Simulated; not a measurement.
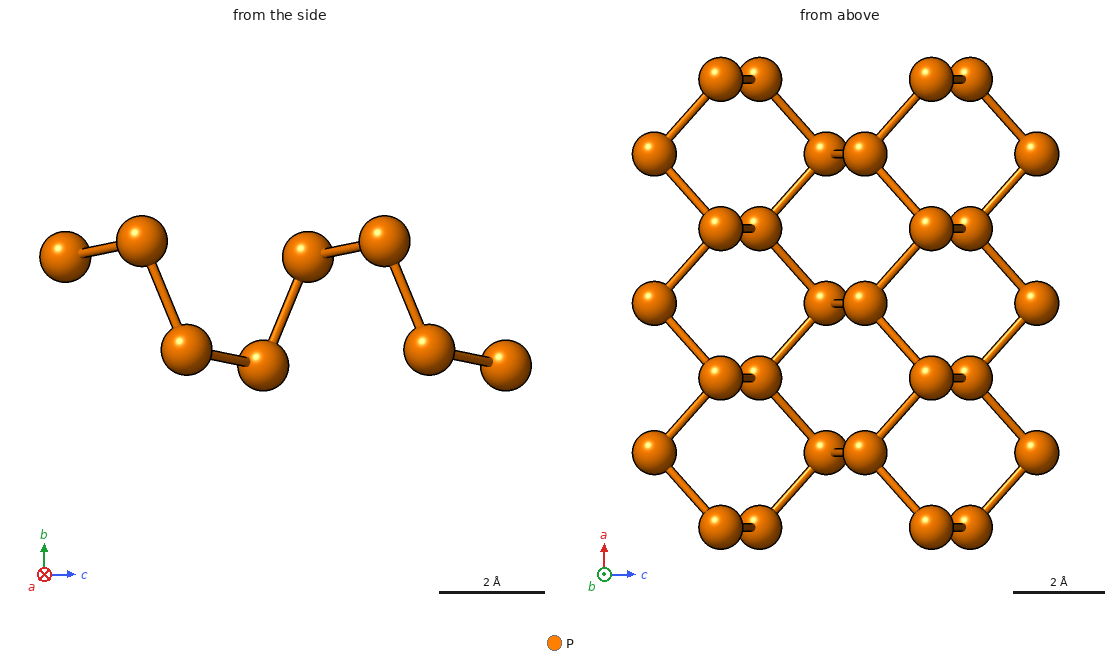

A ball-and-stick picture of a periodic sheet, seen from the side and from above. The surface normal points up in side views; the vacuum is left out. 3×2 cells are drawn in the plane, with atoms at the edges repeated.

The cell holds 4 P.

What is the slab's thickness, atom centre to atom centre?

About 2.4 Å from the lowest to the highest atom.

Go down through the slab and list the planes.

Two planes: P / P.

What bonds hold it together?

P bonds to three P in a trigonal pyramidal arrangement at about 2.2 Å. The contacts within bonding distance build P layers parallel to the surface.

The cell started as a structure listed in the Materials Project. The cell was then strained or its atoms displaced on purpose. The program was used for an electronic-structure calculation on it.

Timing: the r2SCAN single point behind this (4 atoms in its input) took 28 s (wall time) on 2 threads of Arm Neoverse V1, with a peak memory of 1.4 GiB. The host was shared, so the time is rough. The program was a development build.
